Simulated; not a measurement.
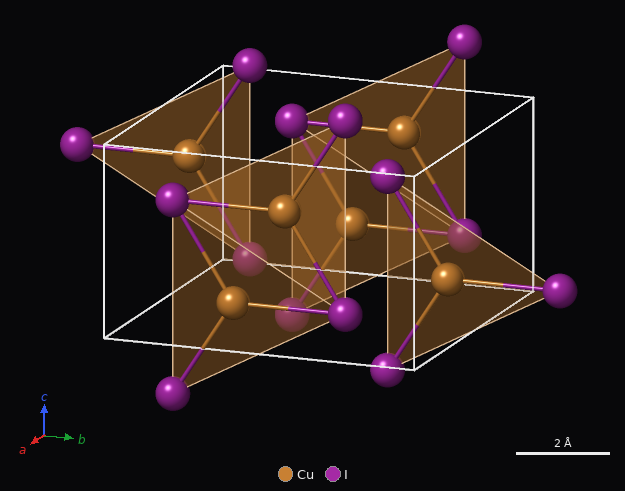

This polyhedral model is shown slightly off an axis. The frame is the conventional unit cell; atoms at its boundary are shown with their periodic copies. Some atoms of the next cells are drawn as well.

CuI, space group Cmcm (No. 63), a = 7.007 Å, b = 7.186 Å, c = 4.322 Å, α = 90.00°, β = 90.00°, γ = 90.00°. The model was built from a structure listed in the Materials Project. Earlier steps of the study may have refined or changed the cell and positions. A calculation with the program used it as input.

This one geometry was computed with an electronic-structure code (DFT, plane waves, PAW) at six levels of theory: PBE, r2SCAN, HSE06, LDA, PBE with spin-orbit coupling and PBE0.

Which level gives the highest pressure at this volume, and what does that say about its equilibrium volume?

Highest: PBE (2.2 GPa), HSE06 (2.2 GPa), PBE with spin-orbit coupling (2.3 GPa) and PBE0 (2.1 GPa), which points to the largest equilibrium volume. Lowest, with the smallest volume: LDA (-2.8 GPa). Levels within 0.5 GPa of each other can't be told apart.

How does the band gap change with the level of theory?

LDA: a gap of 0.79 eV, direct; PBE with spin-orbit coupling: a gap of 0.90 eV, direct; PBE: a gap of 0.95 eV, direct; r2SCAN: a gap of 1.36 eV, direct; HSE06: a gap of 2.21 eV, direct; PBE0: a gap of 2.89 eV, direct.

Collect the results in a table.

| level | cutoff (eV) | k-mesh of the run's cell | gap (eV) | pressure (GPa) |
| --- | --- | --- | --- | --- |
| PBE | 420 | 6×6×6 | 0.95 | 2.2 |
| r2SCAN | 500 | 6×6×6 | 1.36 | 1.0 |
| HSE06 | 420 | 4×4×4 | 2.21 | 2.2 |
| LDA | 420 | 6×6×6 | 0.79 | -2.8 |
| PBE with spin-orbit coupling | 420 | 6×6×6 | 0.90 | 2.3 |
| PBE0 | 420 | 4×4×4 | 2.89 | 2.1 |

Gaps are taken on the k-mesh, the band path or extra points of each run.

Time and hardware: 6 timed runs behind this (inputs of 4 atoms) took 10 s to 3.1 min of wall time each (median 56 s), on 2 threads of Arm Neoverse V1. For example: LDA single point, 10 s; PBE band structure, 14 s; r2SCAN single point, 23 s; HSE06 single point, 2.9 min; PBE0 single point, 3.1 min. Launch command: `dft run input.yaml --threads 2 --pin off --max-ram 2211MiB --backend cpu --events-out ev --progress --plain --runs-dir out`. Each time covers all that its run computed. The hosts were shared, so the times are rough. The program was a development build.
